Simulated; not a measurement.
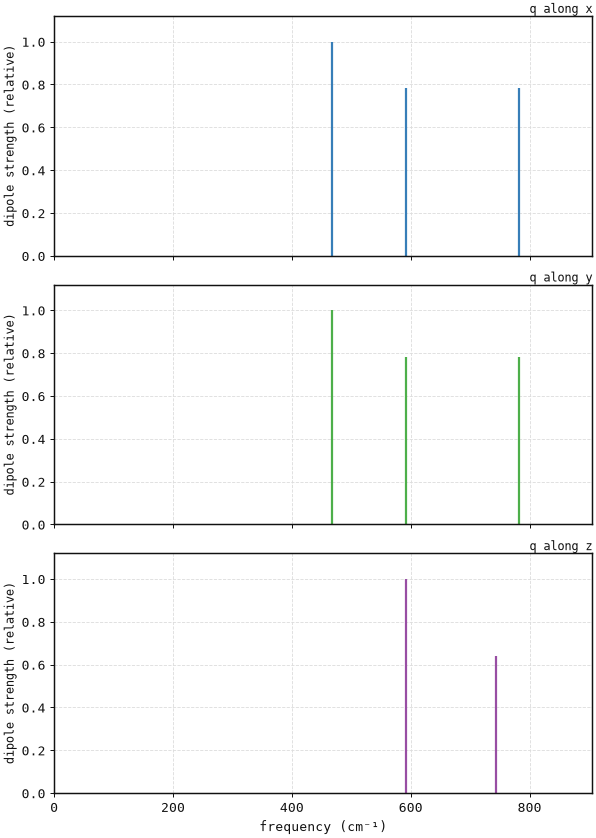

The picture above shows the polar optical modes, transverse and longitudinal, for each direction of approach to the zone centre for MgO, space group P6_3/mmc (No. 194). Each panel is scaled to its strongest line.

Structure:
```
Mg O
1.0
     3.36299    0.00000    0.00000
    -1.68150    2.91244    0.00000
     0.00000    0.00000    4.05405
Mg O
2 2
Direct
  0.66667 0.33333 0.75000
  0.33333 0.66667 0.25000
  0.66667 0.33333 0.25000
  0.33333 0.66667 0.75000
```

Method: optical phonons of an insulator on the approach to the zone centre along x, y and z with the field of polar modes, imaginary frequencies are negative, field response on a mesh refined by the program; plane waves with PAW datasets. Level: PBEsol, no spin polarisation.

| setting | value |
| --- | --- |
| wave cutoff | 420 eV |
| k mesh | 12×12×6 |
| occupations | fixed |
| pressure | 18 GPa |

Where do the polar lines stronger than 2 % of the strongest lie for each direction?

Along x the polar lines lie at 467.5, 591.6, 781.9 cm⁻¹; along y the polar lines lie at 467.5, 591.6, 781.9 cm⁻¹; along z the polar lines lie at 591.6, 743.5 cm⁻¹.

The computed values:

```tsv
at	frequency (cm⁻¹)	degeneracy	dipole strength ((D/Å)²/amu)
x	300.8	2	0
x	446.3	1	0
x	467.5	1	18.5
x	591.6	1	14.5
x	608.1	2	0
x	621.4	1	0
x	781.9	1	14.5
y	300.8	2	0
y	446.3	1	0
y	467.5	1	18.5
y	591.6	1	14.5
y	608.1	2	0
y	621.4	1	0
y	781.9	1	14.5
z	300.8	2	0
z	446.3	1	0
z	591.6	2	29
z	608.1	2	0
z	621.4	1	0
z	743.5	1	18.5
```

The PBEsol phonon run behind this took 3.5 min on one thread of Arm Neoverse V1, with a peak memory of 1.1 GiB. Launch command: `dft run input.yaml --threads 1 --pin off --max-ram 3072MiB --backend cpu --events-out ev --progress --plain --runs-dir out`. The host was shared, so the time is rough. The program was a development build.
